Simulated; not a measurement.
Run report: Ir16O, geometry relaxation (part 3 of 3)

Ir16O (slab, 17 atoms in the cell); DFT PBE+D3(BJ), scalar-relativistic, plane waves, PAW, no spin polarisation; cutoff 420 eV, 6×6×1 k-mesh, Gaussian smearing of 0.1 eV. The structure derives from an entry of the Crystallography Open Database. The input holds or restrains some coordinates.

Geometry of the input (Å; fractional positions):
```
5.4314  0.0000  0.0000
-2.7157  4.7037  0.0000
0.0000  0.0000  25.6520
Ir 0.3333  0.1667  0.3314
Ir 0.3333  0.6667  0.3314
Ir 0.8333  0.1667  0.3314
Ir 0.8333  0.6667  0.3314
Ir 0.6667  0.3333  0.4178
Ir 0.6667  0.8333  0.4178
Ir 0.1667  0.3333  0.4178
Ir 0.1667  0.8333  0.4178
Ir 0.0000  0.5000  0.5030
Ir 0.0000  0.0000  0.5030
Ir 0.5000  0.5000  0.5030
Ir 0.5000  0.0000  0.5030
Ir 0.3333  0.6667  0.5883
Ir 0.3333  0.1667  0.5883
Ir 0.8333  0.6667  0.5883
Ir 0.8333  0.1667  0.5883
O  0.0000  0.5000  0.6413
```

**Output, continued**
```
  k-point 2: bands = ["-87.5034", "-87.4815", "-87.4734", "-87.4228", "-87.4073", "-87.3955", "-87.3900", "-87.3238", "-87.2895", "-87.2655", "-87.2597", "-86.8447", "-86.8218", "-86.8098", "-86.8051", "-86.6640", "-44.7227", "-44.6490", "-44.6319", "-44.6118", "-44.5935", "-44.5869", "-44.5618", "-44.5469", "-44.4424", "-44.4269", "-44.3883", "-44.3478", "-44.3439", "-44.3211", "-44.3089", "-44.2876", "-44.2289", "-44.2164", "-44.1943", "-44.1856", "-44.1778", "-44.1643", "-44.1617", "-44.1292",
      "-44.1289", "-44.1062", "-44.0784", "-44.0596", "-43.9824", "-43.9664", "-43.9524", "-43.9441", "-43.9108", "-43.8849", "-43.8442", "-43.8200", "-43.6754", "-43.6751", "-43.6070", "-43.5863", "-43.5765", "-43.5648", "-43.5576", "-43.5435", "-43.5379", "-43.5228", "-43.4927", "-43.4285", "-14.4783", "-4.1073", "-2.7616", "-2.4515", "-2.0467", "-1.7764", "-1.6779", "-1.6307", "-1.5112", "-1.4425", "-1.4411", "-1.3569", "-1.1513", "-1.1017", "-1.0205", "-0.8975",
      "-0.8561", "-0.7063", "-0.4508", "-0.4021", "-0.0448", "0.0099", "0.1345", "0.2615", "0.2939", "0.4536", "0.5644", "0.6350", "0.8899", "0.9653", "1.1215", "1.2327", "1.3564", "1.4258", "1.4715", "1.6306", "1.7079", "1.7436", "1.8406", "1.9522", "1.9805", "2.0012", "2.1048", "2.1676", "2.2217", "2.3756", "2.3990", "2.4564", "2.5361", "2.6602", "2.9012", "3.0937", "3.2084", "3.2335", "3.2402", "3.2983",
      "3.3718", "3.4306", "3.4566", "3.5584", "3.6608", "3.7312", "3.9945", "4.1050", "4.3662", "4.4121", "4.4900", "4.6922", "4.7259", "4.7652", "4.8267", "4.8739", "5.0486", "5.1489", "5.1946", "5.3793", "5.5106", "5.5374", "5.6371", "5.7252", "5.7774", "6.0668", "6.1903", "6.2627", "6.3342", "6.4323", "6.5872", "6.7083", "6.7966", "7.4798", "7.6958", "8.2652", "8.3924", "8.7929", "8.9156", "9.2371",
      "9.5431", "9.8610", "10.4527", "11.4334", "11.5486", "11.7377", "11.7796"]
  k-point 6: bands = ["-87.4914", "-87.4908", "-87.4754", "-87.4203", "-87.4048", "-87.3995", "-87.3913", "-87.3244", "-87.2849", "-87.2699", "-87.2598", "-86.8365", "-86.8213", "-86.8213", "-86.8023", "-86.6641", "-44.6515", "-44.5824", "-44.5720", "-44.5675", "-44.5402", "-44.5334", "-44.5026", "-44.5015", "-44.4618", "-44.4571", "-44.4407", "-44.3895", "-44.3615", "-44.3333", "-44.3112", "-44.2826", "-44.2519", "-44.2470", "-44.2122", "-44.2010", "-44.1788", "-44.1788", "-44.1634", "-44.1610",
      "-44.1163", "-44.1106", "-44.0719", "-44.0663", "-44.0390", "-44.0219", "-43.9050", "-43.8692", "-43.8552", "-43.8496", "-43.8302", "-43.7925", "-43.7898", "-43.7898", "-43.5827", "-43.5788", "-43.5787", "-43.5703", "-43.5687", "-43.5686", "-43.5536", "-43.5522", "-43.5351", "-43.4277", "-14.4631", "-2.7186", "-2.5322", "-2.4969", "-2.0138", "-1.5417", "-1.4919", "-1.1364", "-1.0211", "-1.0006", "-0.6829", "-0.6668", "-0.6033", "-0.5279", "-0.4796", "-0.4098",
      "-0.3709", "-0.3083", "-0.2284", "0.0139", "0.0291", "0.0482", "0.1000", "0.2596", "0.3017", "0.4151", "0.4372", "0.4688", "0.5272", "0.5741", "0.6259", "0.8980", "0.9180", "1.0504", "1.1279", "1.2544", "1.4384", "1.4407", "1.4414", "1.4667", "1.5276", "1.5874", "1.6777", "1.7182", "1.7889", "1.8532", "2.3123", "2.4801", "2.5056", "2.5370", "2.6069", "2.6802", "2.6943", "2.7444", "2.9313", "3.2677",
      "3.3231", "3.3945", "3.4493", "3.4601", "3.5297", "3.6720", "4.0345", "4.0467", "4.0754", "4.2008", "4.2843", "4.5830", "4.6286", "4.7337", "4.8512", "4.9587", "5.1153", "5.1710", "5.1871", "5.2141", "5.2932", "5.4001", "5.5953", "5.6130", "5.6499", "5.6514", "5.7960", "5.8326", "5.8360", "5.9121", "5.9974", "6.0525", "6.5265", "6.5940", "7.0264", "7.1471", "7.9050", "9.0835", "9.3847", "9.5853",
      "11.0466", "11.1404", "11.1903", "11.4302", "11.5113", "11.7810", "12.2300"]
--- Relaxed structure (5 steps of the walk, 5 accepted, 0 SCFs on fresh bases) ---
  F+E_penalty+E_count = -191533.06685255 eV   max|allowed force component| = 2.254e-2 eV/Å
  atoms:
    - { symbol: Ir, position: [0.33333333333333337, 0.1666666666666666, 0.331357893] }
    - { symbol: Ir, position: [0.3333333333333334, 0.6666666666666666, 0.331357893] }
    - { symbol: Ir, position: [0.8333333333333331, 0.16666666666666663, 0.331357893] }
    - { symbol: Ir, position: [0.8333333333333333, 0.6666666666666666, 0.331357893] }
    - { symbol: Ir, position: [0.6666666666666666, 0.3333333333333332, 0.41779711] }
    - { symbol: Ir, position: [0.6666666666666667, 0.8333333333333331, 0.41779711] }
    - { symbol: Ir, position: [0.1666666666666667, 0.3333333333333332, 0.41779711] }
    - { symbol: Ir, position: [0.1666666666666667, 0.8333333333333331, 0.41779711] }
    - { symbol: Ir, position: [1.1102230246251565e-16, 0.4999999999999999, 0.5020732530162026] }
    - { symbol: Ir, position: [-0.000608522630742154, -0.0003042613153711569, 0.5027300769402688] }
    - { symbol: Ir, position: [0.5003042613153712, 0.5006085226307423, 0.5027300769402688] }
    - { symbol: Ir, position: [0.5003042613153711, -0.00030426131537115726, 0.5027300769402688] }
    - { symbol: Ir, position: [0.34436907725823407, 0.6721845386291169, 0.5907405639330812] }
    - { symbol: Ir, position: [0.33333333333333337, 0.1666666666666666, 0.5873712317039032] }
    - { symbol: Ir, position: [0.8278154613708829, 0.6721845386291169, 0.5907405639330812] }
    - { symbol: Ir, position: [0.8278154613708828, 0.15563092274176593, 0.5907405639330812] }
    - { symbol: O, position: [1.1102230246251565e-16, 0.4999999999999999, 0.63920677311105] }
```

**Trajectory as extended XYZ (Å, eV, eV/Å), 5 frames, from step=1 to step=5**
```
17
Lattice="5.4314 0.0000 0.0000 -2.7157 4.7037 0.0000 0.0000 0.0000 25.6520" Properties=species:S:1:pos:R:3:forces:R:3 step=1 energy=-191532.94943
Ir    1.3578    0.7839    8.5000    0.0000   0.0000   0.3048
Ir    0.0000    3.1358    8.5000   -0.0481  -0.0278   0.2861
Ir    4.0735    0.7839    8.5000    0.0000   0.0556   0.2861
Ir    2.7157    3.1358    8.5000    0.0481  -0.0278   0.2861
Ir    2.7157    1.5679   10.7173    0.0828   0.0478  -0.4391
Ir    1.3578    3.9197   10.7173    0.0000   0.0000  -0.0670
Ir    0.0000    1.5679   10.7173   -0.0828   0.0478  -0.4391
Ir   -1.3578    3.9197   10.7173    0.0000  -0.0957  -0.4391
Ir   -1.3578    2.3518   12.9030    0.0000   0.0000  -1.0244
Ir    0.0000    0.0000   12.9030   -0.0601  -0.0347  -0.0457
Ir    1.3578    2.3518   12.9030    0.0000   0.0694  -0.0457
Ir    2.7157    0.0000   12.9030    0.0601  -0.0347  -0.0457
Ir    0.0000    3.1358   15.0911    0.2980   0.1721   0.7005
Ir    1.3578    0.7839   15.0911    0.0000   0.0000  -0.3896
Ir    2.7157    3.1358   15.0911   -0.2980   0.1721   0.7005
Ir    4.0735    0.7839   15.0911    0.0000  -0.3442   0.7005
O    -1.3578    2.3518   16.4511    0.0000   0.0000  -0.3291
17
Lattice="5.4314 0.0000 0.0000 -2.7157 4.7037 0.0000 0.0000 0.0000 25.6520" Properties=species:S:1:pos:R:3:forces:R:3 step=2 energy=-191532.99920
Ir    1.3578    0.7839    8.5000    0.0000   0.0000   0.3289
Ir    0.0000    3.1358    8.5000   -0.0680  -0.0393   0.3185
Ir    4.0735    0.7839    8.5000    0.0000   0.0785   0.3185
Ir    2.7157    3.1358    8.5000    0.0680  -0.0393   0.3185
Ir    2.7157    1.5679   10.7173   -0.0448  -0.0259  -0.2000
Ir    1.3578    3.9197   10.7173    0.0000   0.0000  -0.0102
Ir    0.0000    1.5679   10.7173    0.0448  -0.0259  -0.2000
Ir   -1.3578    3.9197   10.7173    0.0000   0.0518  -0.2000
Ir   -1.3578    2.3518   12.8684    0.0000   0.0000   0.5208
Ir   -0.0112   -0.0065   12.9269    0.1023   0.0591  -0.0787
Ir    1.3578    2.3648   12.9269    0.0000  -0.1182  -0.0787
Ir    2.7269   -0.0065   12.9269   -0.1023   0.0591  -0.0787
Ir    0.0201    3.1474   15.2072    0.0206   0.0119  -0.2237
Ir    1.3578    0.7839   15.0622    0.0000   0.0000   0.3180
Ir    2.6956    3.1474   15.2072   -0.0206   0.0119  -0.2237
Ir    4.0735    0.7608   15.2072    0.0000  -0.0238  -0.2237
O    -1.3578    2.3518   16.5294    0.0000   0.0000  -0.6054
17
Lattice="5.4314 0.0000 0.0000 -2.7157 4.7037 0.0000 0.0000 0.0000 25.6520" Properties=species:S:1:pos:R:3:forces:R:3 step=3 energy=-191533.05276
Ir    1.3578    0.7839    8.5000    0.0000   0.0000   0.3315
Ir    0.0000    3.1358    8.5000   -0.0604  -0.0349   0.2911
Ir    4.0735    0.7839    8.5000    0.0000   0.0697   0.2911
Ir    2.7157    3.1358    8.5000    0.0604  -0.0349   0.2911
Ir    2.7157    1.5679   10.7173    0.0093   0.0054  -0.3275
Ir    1.3578    3.9197   10.7173    0.0000   0.0000  -0.0890
Ir    0.0000    1.5679   10.7173   -0.0093   0.0054  -0.3275
Ir   -1.3578    3.9197   10.7173    0.0000  -0.0108  -0.3275
Ir   -1.3578    2.3518   12.8772    0.0000   0.0000  -0.0050
Ir   -0.0063   -0.0037   12.9101    0.0454   0.0262  -0.0889
Ir    1.3578    2.3592   12.9101    0.0000  -0.0524  -0.0889
Ir    2.7220   -0.0037   12.9101   -0.0454   0.0262  -0.0889
Ir    0.0214    3.1481   15.1518    0.1505   0.0869   0.0689
Ir    1.3578    0.7839   15.0627    0.0000   0.0000   0.1062
Ir    2.6943    3.1481   15.1518   -0.1505   0.0869   0.0689
Ir    4.0735    0.7593   15.1518    0.0000  -0.1737   0.0689
O    -1.3578    2.3518   16.4496    0.0000   0.0000  -0.1763
17
Lattice="5.4314 0.0000 0.0000 -2.7157 4.7037 0.0000 0.0000 0.0000 25.6520" Properties=species:S:1:pos:R:3:forces:R:3 step=4 energy=-191533.06507
Ir    1.3578    0.7839    8.5000    0.0000   0.0000   0.3409
Ir    0.0000    3.1358    8.5000   -0.0500  -0.0289   0.2852
Ir    4.0735    0.7839    8.5000    0.0000   0.0577   0.2852
Ir    2.7157    3.1358    8.5000    0.0500  -0.0289   0.2852
Ir    2.7157    1.5679   10.7173    0.0124   0.0071  -0.3379
Ir    1.3578    3.9197   10.7173    0.0000   0.0000  -0.0816
Ir    0.0000    1.5679   10.7173   -0.0124   0.0071  -0.3379
Ir   -1.3578    3.9197   10.7173    0.0000  -0.0143  -0.3379
Ir   -1.3578    2.3518   12.8756    0.0000   0.0000   0.0588
Ir   -0.0035   -0.0020   12.9044    0.0130   0.0075  -0.0741
Ir    1.3578    2.3559   12.9044    0.0000  -0.0150  -0.0741
Ir    2.7192   -0.0020   12.9044   -0.0130   0.0075  -0.0741
Ir    0.0377    3.1576   15.1523    0.0285   0.0164   0.0424
Ir    1.3578    0.7839   15.0720    0.0000   0.0000  -0.0125
Ir    2.6780    3.1576   15.1523   -0.0285   0.0164   0.0424
Ir    4.0735    0.7404   15.1523    0.0000  -0.0329   0.0424
O    -1.3578    2.3518   16.4127    0.0000   0.0000  -0.0527
17
Lattice="5.4314 0.0000 0.0000 -2.7157 4.7037 0.0000 0.0000 0.0000 25.6520" Properties=species:S:1:pos:R:3:forces:R:3 step=5 energy=-191533.06685
Ir    1.3578    0.7839    8.5000    0.0000   0.0000   0.3452
Ir    0.0000    3.1358    8.5000   -0.0463  -0.0267   0.2774
Ir    4.0735    0.7839    8.5000    0.0000   0.0535   0.2774
Ir    2.7157    3.1358    8.5000    0.0463  -0.0267   0.2774
Ir    2.7157    1.5679   10.7173    0.0320   0.0185  -0.3636
Ir    1.3578    3.9197   10.7173    0.0000   0.0000  -0.1357
Ir    0.0000    1.5679   10.7173   -0.0320   0.0185  -0.3636
Ir   -1.3578    3.9197   10.7173    0.0000  -0.0370  -0.3636
Ir   -1.3578    2.3518   12.8792    0.0000   0.0000   0.0225
Ir   -0.0025   -0.0014   12.8960   -0.0069  -0.0040   0.0136
Ir    1.3578    2.3547   12.8960    0.0000   0.0079   0.0136
Ir    2.7182   -0.0014   12.8960    0.0069  -0.0040   0.0136
Ir    0.0450    3.1617   15.1537   -0.0062  -0.0036  -0.0045
Ir    1.3578    0.7839   15.0673    0.0000   0.0000  -0.0012
Ir    2.6707    3.1617   15.1537    0.0062  -0.0036  -0.0045
Ir    4.0735    0.7320   15.1537    0.0000   0.0071  -0.0045
O    -1.3578    2.3518   16.3969    0.0000   0.0000   0.0005
```

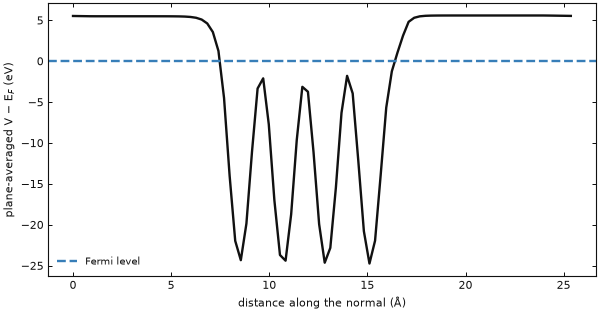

Figure 1. Plane average of the electrostatic potential energy of an electron across the cell, from the Fermi level. The vacuum level lies 5.57 eV above the Fermi level on the upper side and 5.47 eV on the lower.

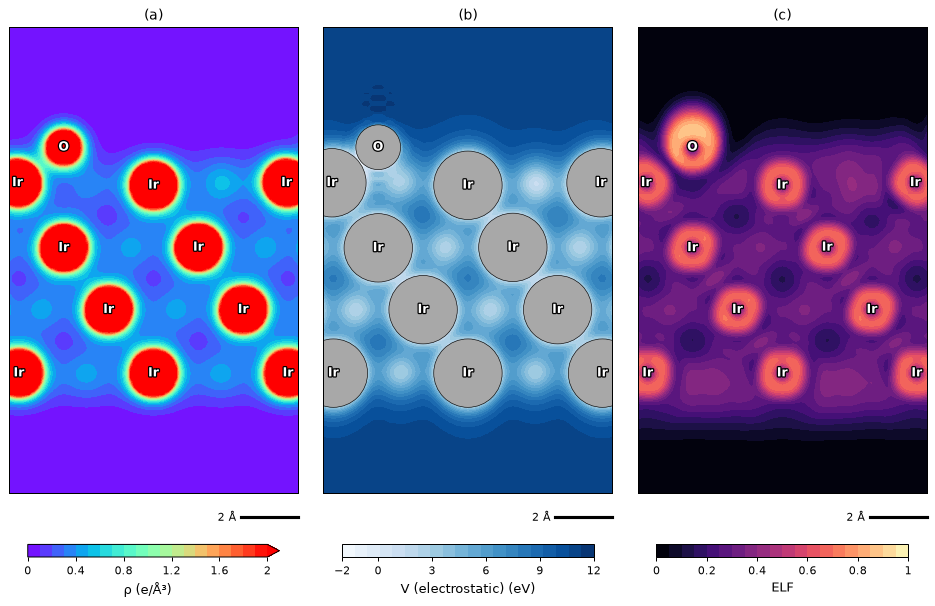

Figure 2. (a) valence charge density (pseudo); (b) electrostatic potential (local pseudopotential plus Hartree) felt by an electron; (c) electron localisation function on the (110) plane of the calculation cell, a cut from vacuum to vacuum. Grey discs, where drawn, cover atomic cores. Ir–O (2.04 Å): ρ is about 0.88 e/Å³ halfway; the ELF peaks at about 0.80 in the valence shell of O, 0.6 Å from its nucleus, and drops to about 0.20 between the two atoms (a polar contact without a shared pair, in a metal). The density dies away to nearly zero in the vacuum. The strong features right at Ir lie inside the PAW spheres (semicore, d or f shells) and say nothing about bonding. The fields are those of the smooth PAW valence density.

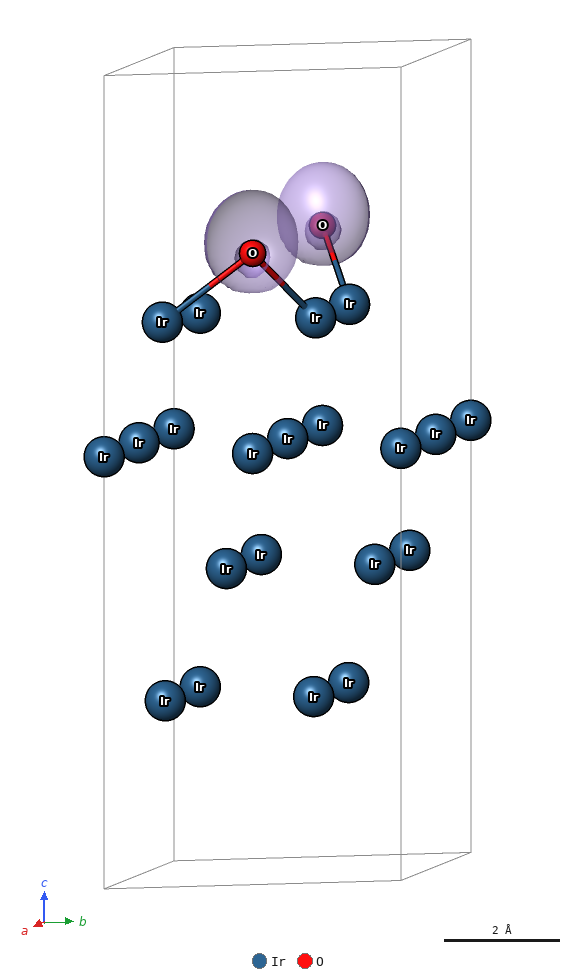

Figure 3. Isosurface of the electron localisation function at 0.65 (purple), seen at an oblique angle. Only the valence region is drawn (cores and ρ < 0.01 e/Å³ removed). Sticks mark near contacts. Values along some short contacts: Ir–O (2.04 Å): the ELF peaks at about 0.80 in the valence shell of O, 0.6 Å from its nucleus, and drops to about 0.20 between the two atoms (no shared pair; the contact is polar).

**Results in brief**

| quantity | value |
| --- | --- |
| outcome | converged under the restraints of the input |
| electrons treated | 278 |
| free energy | −191533.0669 eV |
| work function, top face | 5.57 eV |
| work function, bottom face | 5.47 eV |
| Fermi energy | 5.446 eV |
| gap on the k-point mesh | none (metallic) |
| final volume | 655.34 Å³ |
| work function (upper face) | 5.57 eV |
| largest force (length of the vector) at the end, held atoms and coordinates included | 0.365 eV/Å |
| hardware | 4 threads of Intel Xeon (Sapphire Rapids), 64 GiB of memory available, shared host |
| wall time | 77 s (CPU time 5 min) |
| peak memory | 2.4 GiB |

**Notes**

Warnings of the run: the exchange-correlation potential is rough where the density is thin. Spin–orbit coupling is left out, which matters for Ir.
